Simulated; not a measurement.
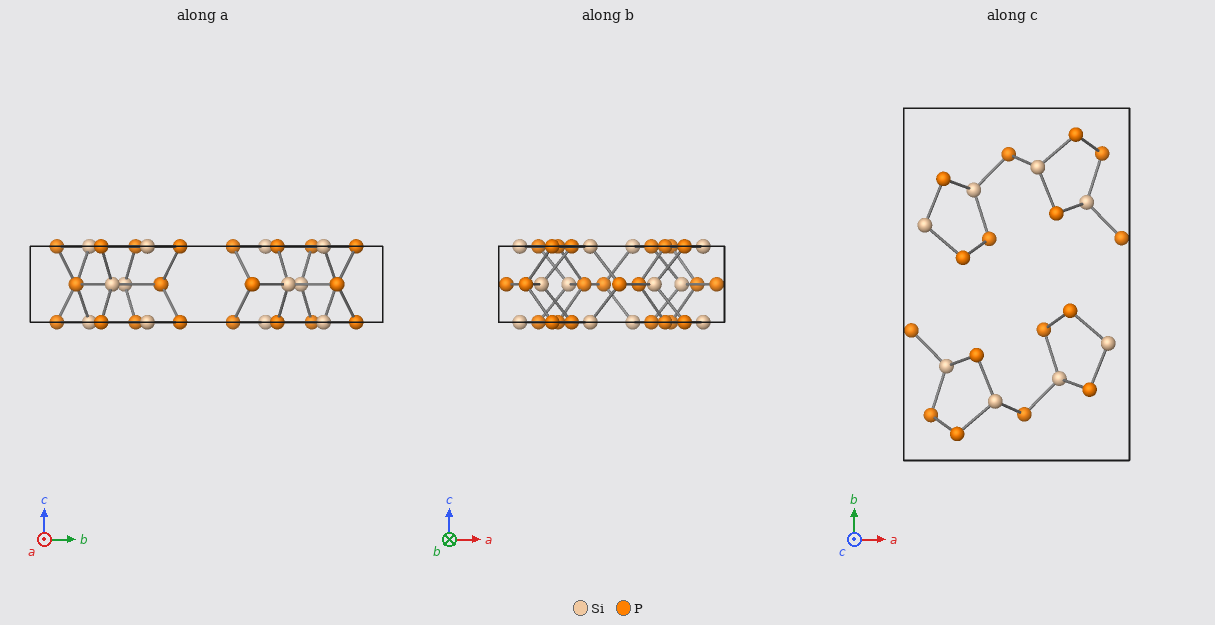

The crystal in a ball-and-stick representation, seen along the a axis, along the b axis and along the c axis. The edges of the conventional unit cell are marked.

The composition is SiP$_{2}$.

**What is the coordination of Si?**

Four P in a distorted tetrahedral arrangement.

**What is the topology of the bonding, in broad terms?**

The bonds build SiP2 layers parallel to (010).

The structure was taken from a structure listed in the Materials Project. Relaxation method: DFT PBE, scalar-relativistic, plane waves, PAW.

Time and hardware: the PBE cell relaxation behind this took 30 min of wall time on one thread of Intel Xeon Platinum 8259CL (Skylake/Cascade Lake). Shared host; development build.
